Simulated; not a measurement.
# TiO2 (C2/m): notebook

Aim: see how the results for TiO2 move with the level of theory and the settings. Levels: PBE+D4, LDA, PBE. Tasks: relaxation of cell and atoms, single point.

Program: an electronic-structure code. These are calculated values, not measurements. Logs are shortened: lines on timing, memory, paths and dates and some standing lists are left out, and cuts for length are marked.

## (1) The structure

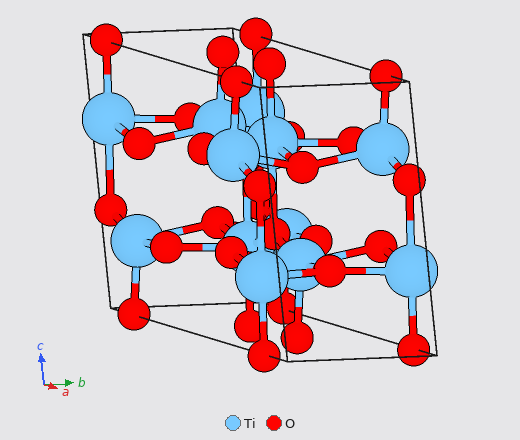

The structure, seen slightly off an axis (titanium blue, oxygen red).

The cell comes from a database or a generator and needn't be the stable form of this composition.

## (2) Relaxation of cell and atoms, PBE+D4

Contents of input.yaml:

```yaml
crystal:
  lattice:
    - [6.1535771931, -1.8834685, 0.0]
    - [6.1535771931, 1.8834685, 0.0]
    - [-1.9283261078, 0.0, 6.3289668713]
  atoms:
    - { symbol: Ti, position: [0.900071, 0.900071, 0.289602] }
    - { symbol: Ti, position: [0.195286, 0.195286, 0.283762] }
    - { symbol: Ti, position: [0.099929, 0.099929, 0.710398] }
    - { symbol: Ti, position: [0.804714, 0.804714, 0.716238] }
    - { symbol: O, position: [0.361931, 0.361931, 0.293397] }
    - { symbol: O, position: [0.2634885, 0.2634885, 0.6525] }
    - { symbol: O, position: [0.8671885, 0.8671885, 0.995291] }
    - { symbol: O, position: [0.7365115, 0.7365115, 0.3475] }
    - { symbol: O, position: [0.9416475, 0.9416475, 0.630021] }
    - { symbol: O, position: [0.1328115, 0.1328115, 0.004709] }
    - { symbol: O, position: [0.638069, 0.638069, 0.706603] }
    - { symbol: O, position: [0.0583525, 0.0583525, 0.369979] }
hamiltonian:
  xc: pbe
  pseudopotentials: { kind: paw }
  dispersion: d4
kpoints:
  mp_grid: { grid: [8, 8, 4] }
scf:
  occupations: { method: fermi_dirac, width: 0.05 }
output:
  forces: true
  stress: true
  write_density: true
  write_potential: true
  elf: true
  volumetric_format: npy
relax:
  f_tol: 0.01
  max_steps: 40
  cell: { stress_tol: 0.05 }
```

Potentials or basis: built-in PAW.

Run with:

```
dft run input.yaml --threads 4 --pin off --max-ram 11264MiB --backend cpu --events-out ev --progress --plain --runs-dir out
```

Log:

```text
Warning: RAYON_NUM_THREADS=4 ignored (pool sized by the plan → 4); use --threads N
Engine: dft, x86_64-unknown-linux-gnu
Pseudopotentials: kind: paw
Pseudopotential: Ti, paw, valence charge 12, recommended cutoff 420 eV (normal), Ti.paw
Pseudopotential: O, paw, valence charge 6, recommended cutoff 420 eV (normal), O.paw
Functional definition: PBE
  parameter kappa = 0.804
  parameter beta = 0.06672455060314922
  exchange = pbe_x(kappa = kappa, mu = beta*pi^2/3)
  correlation = pbe_c(beta = beta)
Crystal: 12 atoms, lattice volume = 146.706 Å³
Basis set: ecut = 420 eV, 2869 PW (Γ), exchange–correlation on 90×90×90 points (8 copies of the dense FFT grid, shifted against one another)
Bands: 60, of which v1, the nominal top of the filled ones, is band 48 counted from 1 (47 counted from 0)
Symmetry: 4 space group operations
Space group: C2/m (ITA 12), of the structure as read, at distance tolerance 5.3e-5 Å
k-points: 78 of 256
Non-local potential: Ti, projectors of the file, l = 0: 3, l = 1: 2, l = 2: 3, l = 3: 1
Non-local potential: O, projectors of the file, l = 0: 2, l = 1: 2, l = 2: 1
PAW form: soft (Blöchl's): semilocal exchange-correlation on the pseudo side does not see the compensation charge
PAW one-centre angular grid: Ti, 590 points (default); XC on 64 Gauss nodes
PAW one-centre angular grid: O, 110 points (default); XC on 64 Gauss nodes
Initial density: superposition of atomic densities (neutral atoms: chi_scale 0, normalization atom), corrected by the library's trained network
Initial wavefunctions: pseudopotential atomic-orbital guess
Functional: x = pbe(κ = 0.804, μ = 0.2195149727645171), c = pbe(β = 0.06672455060314922)
SCF iter   1: F=—  HF=-14557.181116 eV  |F-HF|=—  |Δ(HF+E_count)|=         —  Δρ=4.78e-3  dr2=2.97e-2  ethr=1.77e-3  ⟨swp⟩=5.0  Hψ=17873  notcnv=0  defer=1
preconditioner: auto → Resta (q_TF=auto, 2.542 Å⁻¹)  ε∞=7.5  [insulator: Δε(μ)=2.692 eV  Ē_g=9.591 eV  σ=0.050 eV  W_gap=1.00  n_scr=44 (ndim 8)  ℏωp=24.5 eV  f_vac=0.131  D(μ)=0.00/eV (n_scr^D=0)  ε∞_Penn≈7.5]
SCF iter   2: F=—  HF=-14557.179524 eV  |F-HF|=—  |Δ(HF+E_count)|=   1.59e-3  Δρ=2.85e-3  dr2=8.24e-3  ethr=3.10e-5  ⟨swp⟩=2.1  Hψ=7481  notcnv=0  defer=416
SCF iter   3: F=—  HF=-14557.178847 eV  |F-HF|=—  |Δ(HF+E_count)|=   6.77e-4  Δρ=1.33e-3  dr2=2.17e-3  ethr=8.58e-6  ⟨swp⟩=2.0  Hψ=6768  notcnv=0  defer=416
SCF iter   4: F=—  HF=-14557.179042 eV  |F-HF|=—  |Δ(HF+E_count)|=   1.95e-4  Δρ=4.89e-4  dr2=4.64e-4  ethr=2.26e-6  ⟨swp⟩=2.1  Hψ=5711  notcnv=0  defer=416
SCF iter   5: F=—  HF=-14557.179060 eV  |F-HF|=—  |Δ(HF+E_count)|=   1.84e-5  Δρ=1.74e-4  dr2=9.41e-5  ethr=4.83e-7  ⟨swp⟩=2.0  Hψ=6135  notcnv=0  defer=416
SCF iter   6: F=—  HF=-14557.179435 eV  |F-HF|=—  |Δ(HF+E_count)|=   3.74e-4  Δρ=6.42e-5  dr2=1.36e-5  ethr=9.80e-8  ⟨swp⟩=2.0  Hψ=6123  notcnv=0  defer=416
SCF iter   7: F=—  HF=-14557.179443 eV  |F-HF|=—  |Δ(HF+E_count)|=   8.71e-6  Δρ=4.99e-5  dr2=3.75e-6  ethr=1.41e-8  ⟨swp⟩=2.0  Hψ=6140  notcnv=0  defer=416
SCF iter   8: F=—  HF=-14557.179445 eV  |F-HF|=—  |Δ(HF+E_count)|=   1.90e-6  Δρ=2.42e-5  dr2=1.08e-6  ethr=3.91e-9  ⟨swp⟩=2.0  Hψ=6545  notcnv=0  defer=416
SCF iter   9: F=—  HF=-14557.179446 eV  |F-HF|=—  |Δ(HF+E_count)|=   3.68e-7  Δρ=7.25e-6  dr2=1.21e-7  ethr=1.12e-9  ⟨swp⟩=2.0  Hψ=6136  notcnv=0  defer=416
SCF iter  10: F=-14557.179446 eV  HF=-14557.179446 eV  |F-HF|=3.83e-9  |Δ(HF+E_count)|=   1.21e-7  Δρ=5.06e-6  dr2=4.21e-8  ethr=1.04e-10  ⟨swp⟩=8.6  Hψ=27262  notcnv=0
SCF 1 converged in 10 iterations: F = -14557.179446 eV  dr2 = 4.21e-8
relax step   1: F+E_penalty+E_count = -14557.17944563 eV  Δ(F+E_penalty+E_count) = +0.000e0 eV  max|allowed force component| = 2.273e-1 eV/Å  Δτ_max = 0.0000 Å  P = -4.087 GPa  Ω = 146.706 Å³  (10 SCF iters, dr2 threshold 1.00e-7 eV, accepted)
Crystal: 12 atoms, lattice volume = 144.543 Å³
Basis set: ecut = 420 eV, 2823 PW (Γ), exchange–correlation on 90×90×90 points (8 copies of the dense FFT grid, shifted against one another)
Initial density: handed on by an earlier stage of this run
Initial wavefunctions: those handed on with the density
iter 1 solved again at ethr=8.34e-6 eV; its pass at ethr=3.10e-3 eV (dr2=8.01e-3 eV) is discarded
SCF iter   1: F=—  HF=-14557.226882 eV  |F-HF|=—  |Δ(HF+E_count)|=         —  Δρ=2.62e-3  dr2=8.69e-3  ethr=8.34e-6  ⟨swp⟩=1.5  Hψ=22790  notcnv=0
[... 88 lines left out ...]
SCF iter   2: F=—  HF=-14557.223573 eV  |F-HF|=—  |Δ(HF+E_count)|=   3.70e-4  Δρ=8.26e-6  dr2=7.95e-8  ethr=1.03e-10  ⟨swp⟩=3.3  Hψ=10793  notcnv=0
SCF iter   3: F=—  HF=-14557.223573 eV  |F-HF|=—  |Δ(HF+E_count)|=   3.96e-9  Δρ=4.03e-6  dr2=1.11e-8  ethr=8.28e-11  ⟨swp⟩=2.0  Hψ=6010  notcnv=0
SCF iter   4: F=—  HF=-14557.223573 eV  |F-HF|=—  |Δ(HF+E_count)|=   9.77e-9  Δρ=1.65e-6  dr2=4.34e-9  ethr=1.16e-11  ⟨swp⟩=2.1  Hψ=6179  notcnv=0
SCF iter   5: F=—  HF=-14557.223573 eV  |F-HF|=—  |Δ(HF+E_count)|=   4.32e-9  Δρ=1.59e-6  dr2=3.29e-9  ethr=4.53e-12  ⟨swp⟩=2.0  Hψ=7176  notcnv=0
SCF iter   6: F=—  HF=-14557.223573 eV  |F-HF|=—  |Δ(HF+E_count)|=  6.73e-11  Δρ=9.80e-7  dr2=8.03e-10  ethr=3.42e-12  ⟨swp⟩=2.0  Hψ=6551  notcnv=0
SCF iter   7: F=—  HF=-14557.223573 eV  |F-HF|=—  |Δ(HF+E_count)|=  5.71e-10  Δρ=3.96e-7  dr2=1.22e-10  ethr=1.00e-12  ⟨swp⟩=2.0  Hψ=6397  notcnv=0
SCF iter   8: F=-14557.223573 eV  HF=-14557.223573 eV  |F-HF|=1.82e-11  |Δ(HF+E_count)|=  1.82e-11  Δρ=2.27e-7  dr2=2.82e-11  ethr=1.00e-12  ⟨swp⟩=6.2  Hψ=20651  notcnv=0
SCF 9 converged in 8 iterations: F = -14557.223573 eV  dr2 = 2.82e-11
relax step   9: F+E_penalty+E_count = -14557.22357302 eV  Δ(F+E_penalty+E_count) = +3.879e-4 eV  max|allowed force component| = 1.248e-3 eV/Å  Δτ_max = 0.0000 Å  P = -0.008 GPa  Ω = 143.659 Å³  stress off target by 1.46e-2 GPa  SCF on the basis re-selected at this cell (its energy is not comparable with the rows above)  (8 SCF iters)
basis re-selected at this cell: Δ(F+E_penalty+E_count) = +3.879e-4 eV, ΔP = -0.003 GPa vs the last step (what re-selecting the basis moved, of the pressure what is left beyond the Pulay correction that the steps carried, after the strain that the cell walked since its last selection, with what the two solves' SCF thresholds leave and, on support functions, any second-order correction that the steps lacked; it is no measure of the basis error at this ecutwfc). This SCF's stress stands 1.46e-2 GPa from its target on what of the cell is left free (relax.cell.stress_tol is 5.00e-2 GPa) and its largest allowed force component is 1.25e-3 eV/Å (relax.f_tol is 1.00e-2 eV/Å): within both
SCF converged after 8 iterations
Free energy (F): -14557.223573 eV
Harris-Foulkes:  -14557.223573 eV  (|F-HF|=1.82e-11)
Internal energy: -14557.223573 eV  (E = F + TS)
E sigma→0 (E₀):  -14557.223573 eV
Fermi energy:    7.864652 eV
--- Per-component energies (eV) ---
  E_band       = -972.817759
  E_kinetic    = 2494.082273
  E_local      = -7888.615867  (includes V_loc(G=0)·N_el)
  E_nonlocal   = 394.643374
  E_hartree    = 3113.703852
  E_xc         = -984.542829
  E_vxc        = -1246.646140  (∫ρ·V_xc dr)
  E_paw        = -5445.340513  (= ΣΔE_a)
  E_vpaw       = -953.709196  (= ΣTr[D̂ρ^β])
  E_aug_tail   = 0.020091  (compensation charges beyond the density's cutoff)
  E_ewald      = -6239.003554
  E_disp       = -2.170400  (pairwise vdW)
  E_smearing   = -0.000000  (= −TS)
  E_closure    = 0.000000  (closes the sum)
  Σ components = -14557.223573   (vs F -14557.223573, Δ=0.00e0)
--- Forces (eV/Å), atoms counted from 1 ---
  atom   1  Ti    -0.00022902     0.00000000     0.00029965
  atom   2  Ti    -0.00013535     0.00000000     0.00093583
  atom   3  Ti     0.00022902     0.00000000    -0.00029965
  atom   4  Ti     0.00013535     0.00000000    -0.00093583
  atom   5  O     -0.00065959     0.00000000     0.00056805
  atom   6  O      0.00073235     0.00000000    -0.00072846
  atom   7  O      0.00017157     0.00000000    -0.00001871
  atom   8  O     -0.00073235     0.00000000     0.00072846
  atom   9  O     -0.00124788     0.00000000     0.00014076
  atom  10  O     -0.00017157     0.00000000     0.00001871
  atom  11  O      0.00065959     0.00000000    -0.00056805
  atom  12  O      0.00124788     0.00000000    -0.00014076
  max |Σ_I F_I| component: 2.17e-19 eV/Å
--- Stress (GPa, compression-positive) ---
       -0.014559       0.000000      -0.000104
        0.000000      -0.009889       0.000000
       -0.000104       0.000000      -0.000403
  P = ⅓ Tr σ = -0.0083 GPa (-0.083 kbar)
--- Band table (eV; the first three rows and the last of 78) ---
  k-point 0: bands = ["-49.6225", "-49.6103", "-49.5034", "-49.4974", "-26.0627", "-26.0068", "-25.9785", "-25.9008", "-25.8435", "-25.8420", "-25.8337", "-25.8050", "-25.7399", "-25.7326", "-25.7271", "-25.7163", "-11.0241", "-10.3230", "-9.9112", "-9.7672", "-9.7147", "-9.6328", "-9.3827", "-9.2877", "2.2447", "2.3041", "2.5661", "2.5874", "2.9396", "3.1620", "3.2058", "3.3135", "3.5524", "3.8675", "4.4282", "4.5003", "4.5844", "5.0600", "5.0777", "5.0778", "5.1418", "5.2543", "5.5177", "5.5440", "5.6408", "5.6821", "6.0688", "6.2107", "9.2232", "9.5986", "9.8052", "9.8359", "9.8783", "10.3778", "10.8731", "11.0378", "11.1751", "11.2560", "11.4341", "11.6281"]
  k-point 1: bands = ["-49.6223", "-49.6104", "-49.5036", "-49.4972", "-26.0593", "-26.0074", "-25.9613", "-25.9009", "-25.8447", "-25.8405", "-25.8388", "-25.8209", "-25.7417", "-25.7338", "-25.7250", "-25.7154", "-10.9752", "-10.3460", "-9.9589", "-9.7657", "-9.6910", "-9.6293", "-9.4050", "-9.2776", "2.2428", "2.2961", "2.4577", "2.5584", "3.0544", "3.2048", "3.2234", "3.4706", "3.5863", "3.6513", "4.4812", "4.6436", "4.6703", "4.8632", "4.9667", "5.1228", "5.2517", "5.3126", "5.3940", "5.5286", "5.6974", "5.7469", "6.0044", "6.0628", "9.2780", "9.6365", "9.8104", "9.8364", "9.9131", "10.3151", "10.7648", "11.0162", "11.0820", "11.2701", "11.5697", "11.6573"]
  k-point 2: bands = ["-49.6220", "-49.6106", "-49.5038", "-49.4971", "-26.0589", "-26.0076", "-25.9124", "-25.8986", "-25.8953", "-25.8453", "-25.8396", "-25.8169", "-25.7432", "-25.7348", "-25.7233", "-25.7147", "-10.9197", "-10.3753", "-9.9945", "-9.7729", "-9.6737", "-9.6258", "-9.4242", "-9.2678", "2.2064", "2.2886", "2.4054", "2.5507", "3.1165", "3.2037", "3.2644", "3.4281", "3.7899", "3.8594", "4.1781", "4.5290", "4.7277", "4.8127", "4.9281", "5.1219", "5.2171", "5.4275", "5.5129", "5.6398", "5.7034", "5.7669", "5.8142", "5.9881", "9.3536", "9.6204", "9.7967", "9.8960", "9.9224", "10.2208", "10.8177", "10.8508", "11.0623", "11.2659", "11.4081", "11.6400"]
  k-point 77: bands = ["-49.6212", "-49.6107", "-49.5042", "-49.4975", "-26.0267", "-25.9566", "-25.9249", "-25.8995", "-25.8668", "-25.8492", "-25.8413", "-25.8384", "-25.7810", "-25.7641", "-25.7341", "-25.7126", "-10.7074", "-10.4323", "-9.9291", "-9.8897", "-9.7804", "-9.6281", "-9.3610", "-9.3501", "2.3657", "2.3901", "2.5943", "2.6711", "2.7731", "3.0039", "3.0585", "3.6601", "3.7842", "3.9349", "4.4165", "4.4783", "4.6125", "4.6688", "4.9656", "5.1872", "5.2104", "5.2125", "5.2940", "5.3243", "5.5837", "6.0130", "6.1878", "6.1951", "9.5062", "9.6074", "9.7661", "9.9253", "9.9418", "10.0707", "10.8146", "10.9931", "11.1024", "11.1323", "11.5477", "11.6539"]
--- Relaxed structure (7 steps of the walk, 7 accepted, 2 SCFs on fresh bases) ---
  F+E_penalty+E_count = -14557.22357302 eV   max|allowed force component| = 1.248e-3 eV/Å   (the final SCF, on the basis selected at the relaxed cell)
  cell:  # Å, volume = 143.6593 Å³
    - [6.102159627931191, -1.866122586057671, -0.0072720392445767305]
    - [6.102159627931191, 1.866122586057671, -0.007272039244576734]
    - [-1.9196928630739287, -4.18525112705337e-18, 6.3101181758837495]
  atoms:
    - { symbol: Ti, position: [0.8994562754286741, 0.8994562754286741, 0.2898590167344257] }
    - { symbol: Ti, position: [0.19360080069324315, 0.19360080069324315, 0.28094410744459086] }
    - { symbol: Ti, position: [0.10054372457132592, 0.10054372457132592, 0.7101409832655743] }
    - { symbol: Ti, position: [0.806399199306757, 0.806399199306757, 0.7190558925554091] }
    - { symbol: O, position: [0.36144698970856914, 0.36144698970856914, 0.2933922577390627] }
    - { symbol: O, position: [0.2647614065272251, 0.2647614065272251, 0.6548452968898116] }
    - { symbol: O, position: [0.8680809713607963, 0.8680809713607963, 0.9970071203456695] }
    - { symbol: O, position: [0.735238593472775, 0.735238593472775, 0.3451547031101885] }
    - { symbol: O, position: [0.9416736400849977, 0.9416736400849977, 0.629635590039542] }
    - { symbol: O, position: [0.13191902863920393, 0.13191902863920393, 0.0029928796543307063] }
    - { symbol: O, position: [0.6385530102914311, 0.6385530102914311, 0.7066077422609375] }
    - { symbol: O, position: [0.05832635991500253, 0.05832635991500253, 0.3703644099604582] }
```

It took 4.7 min on 4 threads of Intel Xeon at 2.50GHz (Skylake/Cascade Lake), shared host; peak memory 0.94 GiB.

Results:

```
Free energy                : -14557.2236 eV
Relaxed volume             : 11.97 Å³/atom
Relaxed cell               : a = 6.381 Å, b = 6.381 Å, c = 6.596 Å, α = 106.23°, β = 106.23°, γ = 34.01°
Space group after relaxing : C2/m (No. 12)
Energy gained by relaxing  : 3.7 meV/atom
Ionic steps                : 9
Pressure after relaxing    : 0.0 GPa
Band gap on the k mesh     : 2.81 eV, indirect (least direct gap 3.01 eV)
```

Step by step:
```
step  energy change (eV)  largest force (eV/Å)  volume (Å³)
   1              0.0000                0.2399       146.71
   2             -0.0456                0.1194       144.54
   3             -0.0537                0.0512       143.68
   4             -0.0542                0.0415       143.77
   5             -0.0544                0.0340       143.76
   6             -0.0546                0.0059       143.75
   7             -0.0441                0.0059       143.75
   8             -0.0445                0.0013       143.66
   9             -0.0441                0.0013       143.66
```

Final structure:
```xyz
12
Lattice="6.1022 -1.8661 -0.0073 6.1022 1.8661 -0.0073 -1.9197 0.0000 6.3101" Properties=species:S:1:pos:R:3 pbc="T T T"
Ti   10.4208    0.0000    1.8160
Ti    1.8234    0.0000    1.7700
Ti   -0.1362    0.0000    4.4796
Ti    8.4612    0.0000    4.5256
O     3.8480    0.0000    1.8461
O     1.9741    0.0000    4.1283
O     8.6804    0.0000    6.2786
O     8.3105    0.0000    2.1673
O    10.2838    0.0000    3.9594
O     1.6042    0.0000    0.0170
O     6.4366    0.0000    4.4495
O     0.0008    0.0000    2.3362
```

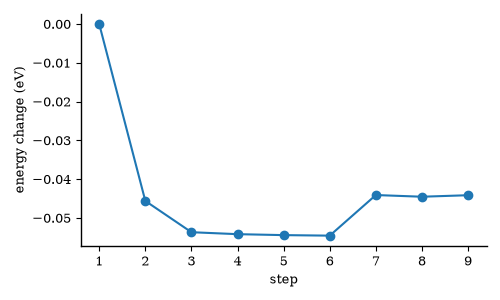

Energy along the run.

The maps below are laid out on the conventional cell.

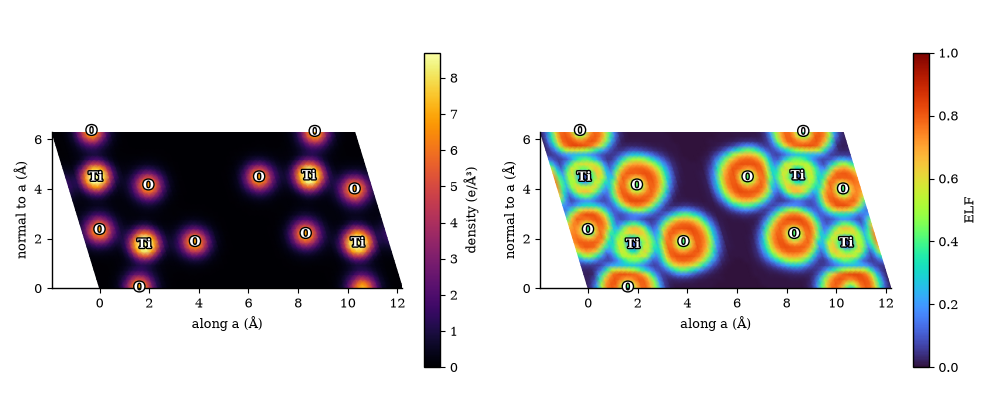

Density (left) and ELF (right) in the ac plane at y = 0.000 (fractional), which holds Ti and O. Only atoms in the plane are labelled; the density scale stops at 8.69 e/Å³. Both are smooth pseudo-fields of the valence electrons: close to the nuclei they are not physical.

Maxima of ELF: 0.83 beside O, off the lines to its neighbours, 0.6 Å from O; 0.83 in the shell around O, 0.6 Å from O.

Caveat: the plane-wave basis is chosen anew once the cell has moved, so the energies of steps on either side of that aren't comparable; the pressure holds a Pulay correction of +0.7 GPa for the finite cutoff.

[end of part 1 of 2]
